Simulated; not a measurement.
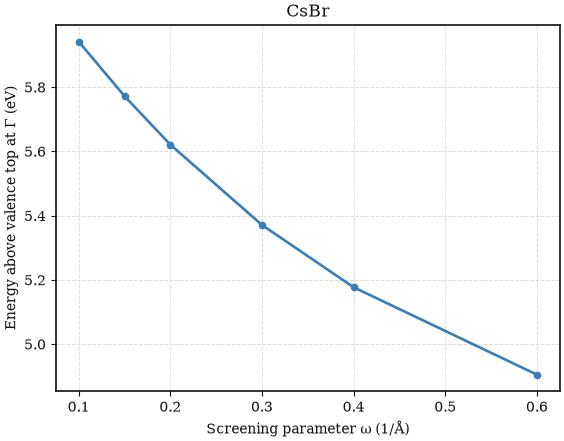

Lowest conduction level at Γ, counted from the valence-band top at Γ.

System: CsCl-type CsBr, space group Pm-3m (No. 221), 2 atoms in the cell; cubic a = 4.326 Å. The screening parameter of a hybrid of HSE form with 25 % short-range exact exchange is varied; a larger ω cuts the exact exchange off at shorter range. Computed with an electronic-structure code: PAW data sets made for the crystal, no spin polarisation, no spin-orbit coupling, 3×3×3 k mesh.

Question: How does this level move from ω = 0.1 Å⁻¹ to ω = 0.6 Å⁻¹?

Answer: Γ falls by 1.04 eV.

The values:
| screening | Γ (eV) |
| --- | --- |
| ω = 0.1 Å⁻¹ | 5.94 |
| ω = 0.15 Å⁻¹ | 5.77 |
| ω = 0.2 Å⁻¹ | 5.62 |
| ω = 0.3 Å⁻¹ | 5.37 |
| ω = 0.4 Å⁻¹ | 5.18 |
| ω = 0.6 Å⁻¹ | 4.90 |

The k mesh is coarse, so the values aren't converged, least of all with exact exchange. Spin-orbit coupling is left out, which matters for Cs and Br.

Cost: 6 timed runs behind this (inputs of 2 atoms) took 21 to 24 s of wall time each (median 23 s), on one thread of Intel Xeon 6975P-C (Granite Rapids). The hosts were shared, so the times are rough. The program was a development build.
